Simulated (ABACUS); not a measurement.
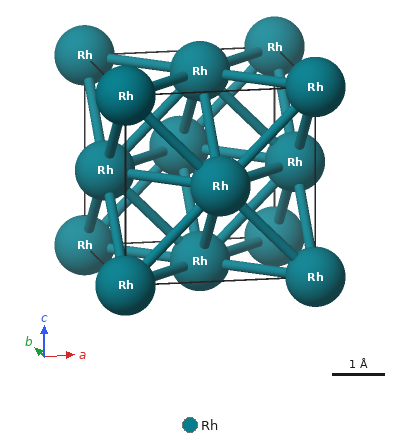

**Figure 1.** The input geometry (ball-and-stick view of the cell 4 times as large as that of the calculation, set on its symmetry axes, seen slightly off an axis). Near neighbours in the crystal (not all of them lie inside the picture): Rh has 12 Rh at 2.68 Å.

# Band-structure run of Rh

System: Rh (Fm-3m, 1 atom in the cell).
Method: Kohn-Sham DFT of a periodic cell, SCAN, SG15 ONCV 1.2 PBE, no spin polarisation (ABACUS 3.10.1).

The structure derives from an entry of the Crystallography Open Database. It belongs to a series of runs on one base structure; here: bands on the converged density.

## The program's output
```
ABACUS v3.10.1

               Atomic-orbital Based Ab-initio Computation at UStc

 ------------------------------------------------------------------------------------

 READING GENERAL INFORMATION
                           global_out_dir = OUT.Rh/
                           global_in_card = INPUT
                               pseudo_dir = ./
                              orbital_dir = ./
                                    DSIZE = 4
                                    GSIZE = 1

 READING UNITCELL INFORMATION
                                    ntype = 1
                  lattice constant (Bohr) = 1.88973
              lattice constant (Angstrom) = 1

 READING ATOM TYPE 1
                               atom label = Rh
                      L=0, number of zeta = 3
                      L=1, number of zeta = 2
                      L=2, number of zeta = 2
                      L=3, number of zeta = 1
             number of atom for this type = 1

                        TOTAL ATOM NUMBER = 1
DIRECT COORDINATES
    atom                   x                   y                   z     mag                  vx                  vy                  vz
taud_Rh1            0.0000000000        0.0000000000        0.0000000000  0.0000        0.0000000000        0.0000000000        0.0000000000

                          Volume (Bohr^3) = 92.2597
                             Volume (A^3) = 13.6715

 Lattice vectors: (Cartesian coordinate: in unit of a_0)
                   +0            +1.89785            +1.89785
             +1.89785                  +0            +1.89785
             +1.89785            +1.89785                  +0
 Reciprocal vectors: (Cartesian coordinate: in unit of 2 pi/a_0)
            -0.263456           +0.263456           +0.263456
            +0.263456           -0.263456           +0.263456
            +0.263456           +0.263456           -0.263456
 The esolver type has been set to : ksdft_lcao

                PAO radial cut off (Bohr) = 10

 Read in pseudopotential file is Rh_ONCV_PBE-1.2.upf
                     pseudopotential type = NC
          exchange-correlation functional = PBE
                 nonlocal core correction = 0
                        valence electrons = 17
                                     lmax = 2
                           number of zeta = 0
                     number of projectors = 6
                           L of projector = 0
                           L of projector = 0
                           L of projector = 1
                           L of projector = 1
                           L of projector = 2
                           L of projector = 2
 XC functional updated to : scan
          exchange-correlation functional = SCAN
     initial pseudo atomic orbital number = 0

 SETUP THE ELECTRONS NUMBER
            electron number of element Rh = 17
      total electron number of element Rh = 17
            AUTOSET number of electrons:  = 17
                           occupied bands = 9
                                   NLOCAL = 26
                                   NBANDS = 19
                                   NBANDS = 19
                                   NLOCAL = 26

%%%%%%%%%%%%%%%%%%%%%%%%%%%%%%%%%%%%%%%%%%%%%%%%%%%%%%%%%%%%%%%%%%%%%%%%%%%%%%%%%%%%%%%%%%%%%%%%%%%%%%%%%%
 Warning: the number of valence electrons in pseudopotential > 9 for Rh: [Kr] 4d8 5s1
 Pseudopotentials with additional electrons can yield (more) accurate outcomes, but may be less efficient.
 If you're confident that your chosen pseudopotential is appropriate, you can safely ignore this warning.
%%%%%%%%%%%%%%%%%%%%%%%%%%%%%%%%%%%%%%%%%%%%%%%%%%%%%%%%%%%%%%%%%%%%%%%%%%%%%%%%%%%%%%%%%%%%%%%%%%%%%%%%%%

 SETUP THE PLANE WAVE BASIS
 energy cutoff for charge/potential (unit:Ry) = 400
            fft grid for charge/potential = [ 36, 36, 36 ]
                        fft grid division = [ 3, 3, 3 ]
        big fft grid for charge/potential = [ 12, 12, 12 ]
                                     nbxx = 432
                                     nrxx = 11664

 SETUP PLANE WAVES FOR CHARGE/POTENTIAL
                    number of plane waves = 12387
                         number of sticks = 703

 PARALLEL PW FOR CHARGE/POTENTIAL
     PROC   COLUMNS(POT)             PW
        1            176           3097
        2            176           3098
        3            176           3097
        4            175           3095
 --------------- sum -------------------
        4            703          12387
                            number of |g| = 172
                                  max |g| = 36.0927
                                  min |g| = 0.208227

----------- Double Check Mixing Parameters Begin ------------
mixing_type: broyden
mixing_beta: 0.7
mixing_gg0: 1
mixing_gg0_min: 0.1
mixing_ndim: 8
----------- Double Check Mixing Parameters End ------------

 SETUP K-POINTS
                                    nspin = 1
                                   nkstot = 102
K-POINTS DIRECT COORDINATES
 KPOINTS    DIRECT_X    DIRECT_Y    DIRECT_Z  WEIGHT
       1  0.00000000  0.00000000  0.00000000  1.0000
       2  0.05000000  0.00000000  0.05000000  1.0000
       3  0.10000000  0.00000000  0.10000000  1.0000
       4  0.15000000  0.00000000  0.15000000  1.0000
       5  0.20000000  0.00000000  0.20000000  1.0000
       6  0.25000000  0.00000000  0.25000000  1.0000
       7  0.30000000  0.00000000  0.30000000  1.0000
       8  0.35000000  0.00000000  0.35000000  1.0000
       9  0.40000000  0.00000000  0.40000000  1.0000
      10  0.45000000  0.00000000  0.45000000  1.0000
      11  0.50000000  0.00000000  0.50000000  1.0000
      12  0.50000000  0.02500000  0.52500000  1.0000
      13  0.50000000  0.05000000  0.55000000  1.0000
      14  0.50000000  0.07500000  0.57500000  1.0000
      15  0.50000000  0.10000000  0.60000000  1.0000
      16  0.50000000  0.12500000  0.62500000  1.0000
      17  0.50000000  0.15000000  0.65000000  1.0000
      18  0.50000000  0.17500000  0.67500000  1.0000
      19  0.50000000  0.20000000  0.70000000  1.0000
      20  0.50000000  0.22500000  0.72500000  1.0000
      21  0.50000000  0.25000000  0.75000000  1.0000
      22  0.48750000  0.26250000  0.75000000  1.0000
      23  0.47500000  0.27500000  0.75000000  1.0000
      24  0.46250000  0.28750000  0.75000000  1.0000
      25  0.45000000  0.30000000  0.75000000  1.0000
      26  0.43750000  0.31250000  0.75000000  1.0000
      27  0.42500000  0.32500000  0.75000000  1.0000
      28  0.41250000  0.33750000  0.75000000  1.0000
      29  0.40000000  0.35000000  0.75000000  1.0000
      30  0.38750000  0.36250000  0.75000000  1.0000
[... 72 further k points ...]

           k-point number in this process = 102
       minimum distributed K point number = 102

[... K-POINTS CARTESIAN COORDINATES: 102 rows ...]

[... K-POINTS DIRECT COORDINATES: 102 rows ...]

 SETUP PLANE WAVES FOR WAVE FUNCTIONS
     energy cutoff for wavefunc (unit:Ry) = 100
              fft grid for wave functions = [ 36, 36, 36 ]
                    number of plane waves = 2085
                         number of sticks = 211

 PARALLEL PW FOR WAVE FUNCTIONS
     PROC   COLUMNS(POT)             PW
        1             52            520
        2             53            521
        3             53            522
        4             53            522
 --------------- sum -------------------
        4            211           2085

 SET NONLOCAL PSEUDOPOTENTIAL PROJECTORS
 max number of nonlocal projetors among all species is 6

 -------------------------------------------
 NONSELF-CONSISTENT
 -------------------------------------------

 SETUP SEARCHING RADIUS FOR PROGRAM TO SEARCH ADJACENT ATOMS
                  longest orb rcut (Bohr) = 7
   longest nonlocal projector rcut (Bohr) = 2.64
                     search radius (Bohr) = 19.3
              searching radius is (Bohr)) = 19.3
         searching radius unit is (Bohr)) = 1.89
                         PeriodicBoundary = 1
                        Radius(unit:lat0) = 10.2
                                   glayer = [ 6, 6, 6 ]
                             glayer_minus = [ 5, 5, 5 ]

Find the coordinate range of the input atom(unit:lat0).
                                  min_tau = [ -19, -19, -19 ]
                                  max_tau = [ 19, 19, 19 ]
                                BoxNumber = [ 11, 11, 11 ]

 SETUP EXTENDED REAL SPACE GRID FOR GRID INTEGRATION
                          real space grid = [ 36, 36, 36 ]
                 big cell numbers in grid = [ 12, 12, 12 ]
             meshcell numbers in big cell = [ 3, 3, 3 ]
                        extended fft grid = [ 21, 21, 21 ]
                dimension of extened grid = [ 55, 55, 55 ]
                            UnitCellTotal = 125
              Atom number in sub-FFT-grid = 1
    Local orbitals number in sub-FFT-grid = 26
                                ParaV.nnr = 42081
                                 init_chg = file
 try to read charge from file
 Read in the charge density: OUT.Rh//Rh-CHARGE-DENSITY.restart
 try to read kinetic energy density from file
 Read in the kinetic energy density: OUT.Rh//Rh-TAU-DENSITY.restart

 LCAO ALGORITHM --------------- ION=   1  ELEC=   1--------------------------------
[... levels at 102 k points of this process ...]

 Density error is 0.00000000000
----------------------------------------------------------
     Energy           Rydberg                 eV
----------------------------------------------------------
 E_KohnSham     -216.9696610697      -2952.0236836768
 E_KS(sigma->0) -216.9687288322      -2952.0109999347
 E_Harris       -216.9696610697      -2952.0236836768
 E_band         -6.5365197933        -88.9339142781
 E_one_elec     -44.3098870278       -602.8669413150
 E_Hartree      33.9627813829        462.0873467360
 E_xc           -21.8924174656       -297.8616205275
 E_Ewald        -184.7282734841      -2513.3571010861
 E_entropy(-TS) -0.0018644750        -0.0253674842
 E_descf        0.0000000000         0.0000000000
 E_exx          0.0000000000         0.0000000000
 E_Fermi        1.7450781848         23.7430067685
----------------------------------------------------------

 charge density convergence is achieved
 final etot is -2952.0236837 eV
 EFERMI = 23.743006768 eV

 STATE ENERGY(eV) AND OCCUPATIONS    NSPIN == 1
 1/102 kpoint (Cartesian) = 0.0000 0.0000 0.0000 (367 pws)
       1       -58.4771      0.0196078
       2       -25.0274      0.0196078
       3       -25.0274      0.0196078
       4       -25.0274      0.0196078
       5        14.7750      0.0196078
       6        20.0795      0.0196078
       7        20.0795      0.0196078
       8        20.0795      0.0196078
       9        22.1728      0.0196078
      10        22.1728      0.0196078
      11        40.3452        0.00000
      12        46.3725        0.00000
      13        46.3725        0.00000
      14        46.3725        0.00000
      15        53.7598        0.00000
      16        60.0160        0.00000
      17        60.0160        0.00000
      18        60.0160        0.00000
      19        64.8340        0.00000

 2/102 kpoint (Cartesian) = 0.0000 0.026346 0.0000 (378 pws)
       1       -58.4732      0.0196078
       2       -25.0467      0.0196078
       3       -25.0345      0.0196078
       4       -25.0345      0.0196078
       5        14.9168      0.0196078
       6        19.9812      0.0196078
       7        20.1517      0.0196078
       8        20.1517      0.0196078
       9        22.0709      0.0196078
      10        22.2070      0.0196078
      11        40.5582        0.00000
      12        45.8819        0.00000
      13        46.3869        0.00000
      14        46.3869        0.00000
      15        54.9677        0.00000
      16        58.5819        0.00000
      17        58.5819        0.00000
      18        60.1259        0.00000
      19        63.4725        0.00000

 3/102 kpoint (Cartesian) = 0.0000 0.052691 0.0000 (379 pws)
       1       -58.4616      0.0196078
       2       -25.1024      0.0196078
       3       -25.0552      0.0196078
       4       -25.0552      0.0196078
       5        15.3288      0.0196078
       6        19.7051      0.0196078
       7        20.3665      0.0196078
       8        20.3665      0.0196078
       9        21.7894      0.0196078
      10        22.3075      0.0196078
      11        41.1678        0.00000
      12        44.9437        0.00000
      13        46.3258        0.00000
      14        46.3258        0.00000
      15        56.4665        0.00000
      16        56.4665        0.00000
      17        58.1198        0.00000
      18        60.4601        0.00000
      19        60.5145        0.00000

 4/102 kpoint (Cartesian) = 0.0000 0.079037 0.0000 (380 pws)
       1       -58.4436      0.0196078
       2       -25.1880      0.0196078
       3       -25.0872      0.0196078
       4       -25.0872      0.0196078
       5        15.9617      0.0196078
       6        19.2993      0.0196078
       7        20.7187      0.0196078
       8        20.7187      0.0196078
       9        21.4074      0.0196078
      10        22.4682      0.0196078
      11        42.0940        0.00000
      12        44.0999        0.00000
      13        45.8802        0.00000
      14        45.8802        0.00000
      15        55.1213        0.00000
      16        55.1213        0.00000
      17        56.5536        0.00000
      18        61.0356        0.00000
      19        64.4283        0.00000

 5/102 kpoint (Cartesian) = 0.0000 0.10538 0.0000 (380 pws)
       1       -58.4209      0.0196078
       2       -25.2940      0.0196078
       3       -25.1275      0.0196078
       4       -25.1275      0.0196078
       5        16.6936      0.0196078
       6        18.8240      0.0196078
       7        21.0898      0.0196078
       8        21.1978      0.0196078
       9        21.1978      0.0196078
      10        22.6778      0.0196078
      11        43.2234        0.00000
      12        43.4637        0.00000
      13        44.7780        0.00000
      14        44.7780        0.00000
      15        53.2421        0.00000
      16        55.0481        0.00000
      17        55.0481        0.00000
      18        61.8832        0.00000
      19        64.9675        0.00000

 6/102 kpoint (Cartesian) = 0.0000 0.13173 0.0000 (396 pws)
       1       -58.3957      0.0196078
       2       -25.4093      0.0196078
       3       -25.1720      0.0196078
       4       -25.1720      0.0196078
       5        17.2584      0.0196078
       6        18.3365      0.0196078
       7        21.1448      0.0196078
       8        21.7849      0.0196078
       9        21.7849      0.0196078
      10        22.9191      0.0196078
      11        42.8692        0.00000
      12        43.1791        0.00000
      13        43.1791        0.00000
      14        44.4263        0.00000
      15        50.4357        0.00000
      16        56.1711        0.00000
      17        56.1711        0.00000
      18        62.4113        0.00000
      19        63.0358        0.00000

[... levels at 96 further k points ...]

 --------------------------------------------
 !FINAL_ETOT_IS -2952.023683676779 eV
 --------------------------------------------

 Output bands in file: OUT.Rh/BANDS_1.dat
```

## Standard output
```
ABACUS v3.10.1

               Atomic-orbital Based Ab-initio Computation at UStc
96

 dft_functional readin is: scan
 dft_functional in pseudopot file is: PBE
 Please make sure this is what you need

%%%%%%%%%%%%%%%%%%%%%%%%%%%%%%%%%%%%%%%%%%%%%%%%%%%%%%%%%%%%%%%%%%%%%%%%%%%%%%%%%%%%%%%%%%%%%%%%%%%%%%%%%
 Warning: the number of valence electrons in pseudopotential > 9 for Rh: [Kr] 4d8 5s1
 Pseudopotentials with additional electrons can yield (more) accurate outcomes, but may be less efficient.
 If you're confident that your chosen pseudopotential is appropriate, you can safely ignore this warning.
%%%%%%%%%%%%%%%%%%%%%%%%%%%%%%%%%%%%%%%%%%%%%%%%%%%%%%%%%%%%%%%%%%%%%%%%%%%%%%%%%%%%%%%%%%%%%%%%%%%%%%%%%

 UNIFORM GRID DIM        : 36 * 36 * 36
 UNIFORM GRID DIM(BIG)   : 12 * 12 * 12
 ---------------------------------------------------------
 ---------------------------------------------------------
 SPIN    KPOINTS         PROCESSORS  THREADS     NBASE
 1       102             4           4           26
 ---------------------------------------------------------
 Use Systematically Improvable Atomic bases
 ---------------------------------------------------------
 ELEMENT ORBITALS        NBASE       NATOM       XC
 Rh      3s2p2d1f-7au    26          1
 ---------------------------------------------------------
 Initial plane wave basis and FFT box
 ---------------------------------------------------------
 -------------------------------------------
 NONSELF-CONSISTENT :
 -------------------------------------------
 START CHARGE      : file
 ITER       ETOT/eV          EDIFF/eV         DRHO         DKIN     TIME/s
 GV1     -2.95202368e+03   0.00000000e+00   0.0000e+00   0.0000e+00   1.49
```

The run was set up as follows.

## Input file
```
INPUT_PARAMETERS
suffix              Rh
calculation         nscf
basis_type          lcao
pseudo_dir          ./
orbital_dir         ./
symmetry            -1
dft_functional      scan
ecutwfc             100.0
pseudo_rcut         10
nspin               1
nbands              19
ks_solver           scalapack_gvx
smearing_method     fd
smearing_sigma      0.00367493
scf_thr             1e-07
scf_nmax            100
mixing_type         broyden
mixing_beta         0.7
mixing_tau          1
init_chg            file
out_band            1
```

## File STRU
```
ATOMIC_SPECIES
Rh 102.9055 Rh_ONCV_PBE-1.2.upf

NUMERICAL_ORBITAL
Rh_confined-atom_7au_3s2p2d1f.orb

LATTICE_CONSTANT
1.8897261246

LATTICE_VECTORS
0.0000000000 1.8978500000 1.8978500000
1.8978500000 0.0000000000 1.8978500000
1.8978500000 1.8978500000 0.0000000000

ATOMIC_POSITIONS
Direct

Rh
0.0
1
0.0000000000 0.0000000000 0.0000000000 1 1 1
```

## File KPT
```
K_POINTS
12
Line
0.00000000 0.00000000 0.00000000 10 // G
0.50000000 0.00000000 0.50000000 10 // X
0.50000000 0.25000000 0.75000000 10 // W
0.37500000 0.37500000 0.75000000 10 // K
0.00000000 0.00000000 0.00000000 10 // G
0.50000000 0.50000000 0.50000000 10 // L
0.62500000 0.25000000 0.62500000 10 // U
0.50000000 0.25000000 0.75000000 10 // W
0.50000000 0.50000000 0.50000000 10 // L
0.37500000 0.37500000 0.75000000 1 // K
0.62500000 0.25000000 0.62500000 10 // U
0.50000000 0.00000000 0.50000000 1 // X
```

Command:
```bash
OMP_NUM_THREADS=1 mpirun -np 4 abacus > log
```

## Results in brief

| quantity | value |
| --- | --- |
| outcome | converged |
| space group (tolerance 0.01 Å) | Fm-3m (225) |
| electrons treated | 17 |
| Fermi energy of the self-consistent step | 23.188 eV |
| hardware | 4 threads of Intel Xeon (Sapphire Rapids), 16 GiB of memory available, shared host |
| wall time | 1.9 s (CPU time 7.4 s) |
| peak memory | 0.4 GiB |

## Notes

Points of doubt noted for this run: home made orbitals.
